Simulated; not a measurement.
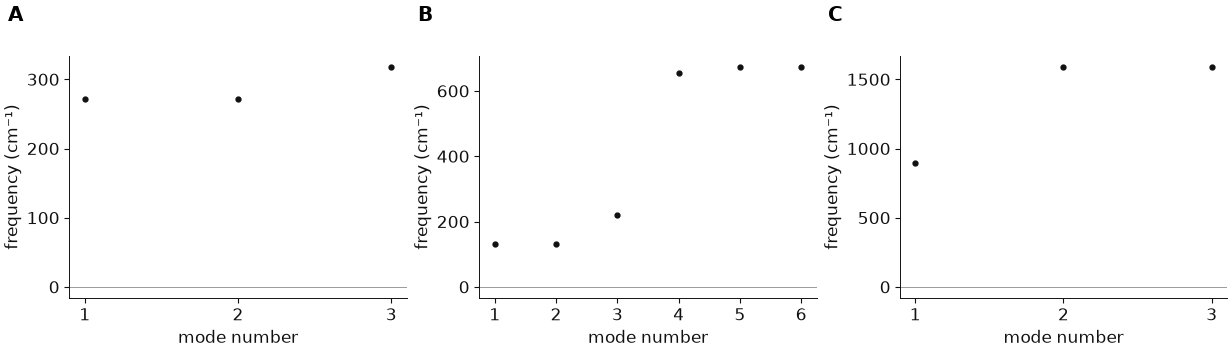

Each panel shows the zone-centre optical phonon frequencies (the three acoustic modes are left out) for one of these solids: C, P6/mmm (No. 191), 21.6 Å³/atom; Ta₂C, P-3m1 (No. 164), 13.4 Å³/atom; TiAl, P4/mmm (No. 123), 15.3 Å³/atom.

Calculation: harmonic phonon frequencies at the zone centre with atoms at rest in the given cell, without the long-range term of polar modes, the three translations left out, imaginary frequencies are negative; plane waves with PAW datasets, Γ-centred k mesh. Level: LDA, no spin polarisation.

**Which panel belongs to which solid?**

A is TiAl (modes from 271.9 to 318.2 cm⁻¹); B is Ta₂C (modes from 130.3 to 674.0 cm⁻¹); C is C (modes from 897.7 to 1591.0 cm⁻¹).

For C, limits of the calculation: metal sensitive to the k mesh.

For Ta₂C, limits of the calculation: metal sensitive to the k mesh.

For TiAl, limits of the calculation: metal sensitive to the k mesh.

Time and hardware: 3 timed runs behind this (LDA phonon) needed 12 s to 3 min of wall time each, on one thread of various Intel Xeon processors. The hosts were shared, and the program was a development build.
